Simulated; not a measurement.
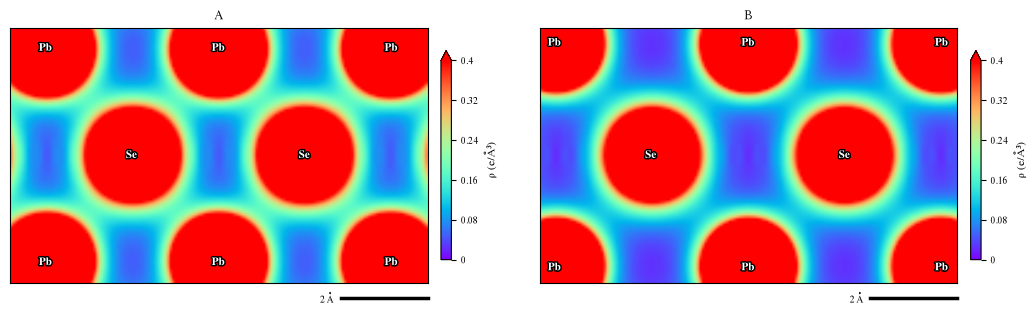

PbSe. The valence pseudo-density of two cells that differ in size and shape, on the (110) plane of each (indices in the axes of the calculation cell), at one length scale and on one colour scale; one has 30.1 and the other 35.4 Å³ an atom.

Method: DFT PBE+D3(BJ), scalar-relativistic, plane waves, PAW.

Core electrons are frozen (PAW), and the valence fields are smoothed inside the atomic spheres.

The larger cell:

```
CELL_PARAMETERS angstrom
-0.25303 3.40447 3.06709
3.40447 -0.25303 3.06709
3.15143 3.15143 0.00000
ATOMIC_POSITIONS crystal
Pb 0.00000 0.00000 0.00000
Se 0.50000 0.50000 0.50000
```

The smaller cell: a = 4.410 Å, b = 4.410 Å, c = 3.980 Å, α = 63.18°, β = 63.18°, γ = 68.02°.

Which panel shows the smaller cell, and what does the compression change?

Panel A is the smaller cell, by 15 % in volume. From the larger cell to the smaller, one Pb–Se contact goes from 3.41 to 3.17 Å, and the density at its midpoint from 0.12 to 0.18 e/Å³; the pressure goes from −6 to −2.3 GPa.

Timing: of two timed runs behind this (PBE+D3(BJ) single point; inputs of 2 atoms), the shorter took 7.3 s of wall time and the longer 9.2 s, on one thread of Intel Xeon Platinum 8559C (Emerald Rapids). The hosts were shared, so the times are rough. The program was a development build.
